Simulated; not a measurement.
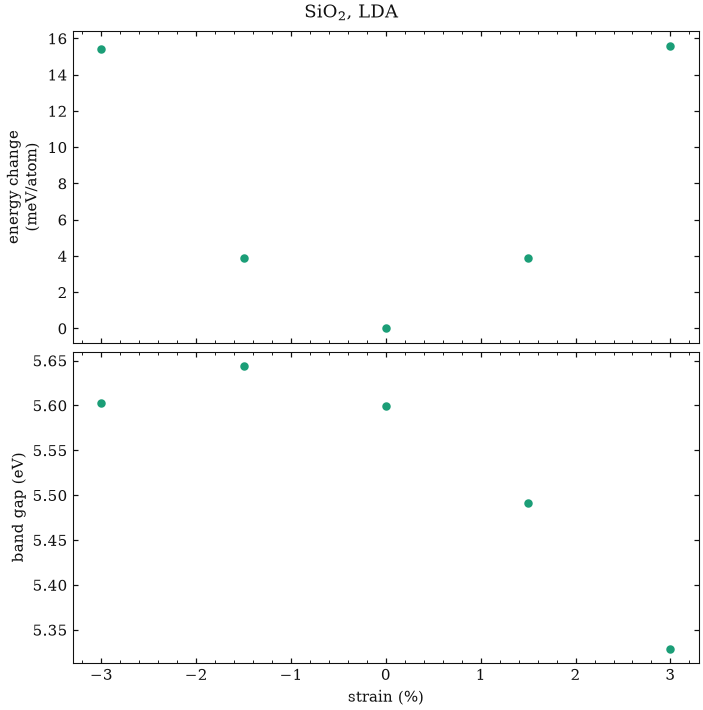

Figure. Energy change and band gap against strain for SiO₂, space group Fddd (No. 70).

The energy rises on both sides of the starting structure, which is therefore a minimum along this path. The energy change is 15.44 meV/atom at strain −3.0 % and 15.60 meV/atom at 3.0 %; the lowest computed point is at strain 0.0 % (0.00 meV/atom), and no other minimum shows among the points. The band gap stays open and runs from 5.603 eV at strain −3.0 % to 5.329 eV at 3.0 %, with its largest value, 5.644 eV, at −1.5 %.

Computed with an electronic-structure code: energy, stress and cell of a relaxed crystal along a series of strains, atoms and what the cell freedom names relaxed within the symmetry; plane waves with PAW datasets, Γ-centred k mesh; energies extrapolated to zero smearing. Level: LDA, no spin polarisation.

```
       setting                      value
   wave cutoff                     420 eV
        k mesh                      6×6×6
   occupations                   Gaussian
smearing width                    0.02 eV
   strain kind    biaxial in the ab plane
  cell freedom  length and tilt of c free
```

Cell as given: a = 8.717 Å, b = 7.708 Å, c = 5.252 Å, α = 82.18°, β = 61.17°, γ = 36.65°; 12 atoms.

One of the inputs:
```
crystal:
  lattice:
    - [0.0, 4.6987278168, 7.3418644369]
    - [2.3472040834, 0.0, 7.3418644369]
    - [2.3472040834, 4.6987278168, 0.0]
  atoms:
    - { symbol: Si, position: [0.5630813687, 0.5630813687, 0.9369186313] }
    - { symbol: Si, position: [0.3130813687, 0.3130813687, 0.6869186313] }
    - { symbol: Si, position: [0.6869186313, 0.6869186313, 0.3130813687] }
    - { symbol: Si, position: [0.9369186313, 0.9369186313, 0.5630813687] }
    - { symbol: O, position: [0.625, 0.125, 0.625] }
    - { symbol: O, position: [0.625, 0.625, 0.125] }
    - { symbol: O, position: [0.625, 0.625, 0.625] }
    - { symbol: O, position: [0.125, 0.625, 0.625] }
    - { symbol: O, position: [0.1856430184, 0.8143569816, 0.1856430184] }
    - { symbol: O, position: [0.8143569816, 0.1856430184, 0.8143569816] }
    - { symbol: O, position: [0.4356430184, 0.0643569816, 0.4356430184] }
    - { symbol: O, position: [0.0643569816, 0.4356430184, 0.0643569816] }
basis:
  ecutwfc: 420
kpoints:
  mp_grid: { grid: [6, 6, 6] }
hamiltonian:
  xc: lda
scf:
  occupations: { method: gaussian, width: 0.02 }
output:
  forces: true
  stress: true
  eigenvalues: true
```

Run as:
```bash
dft run input.yaml --threads 2 --pin off --max-ram 5120MiB --backend cpu --events-out ev --progress --plain --runs-dir out
```

Wall-clock times with 12 atoms in the input: LDA single point, 5.7 s on 2 threads of virtual AMD Turin (Zen 5); LDA cell relaxation (4 runs), 2.6 to 3.1 min each on 2 threads of Arm Neoverse V2. The times give a sense of scale, and aren't a controlled comparison. The hosts were shared with other jobs. The program was a development build.
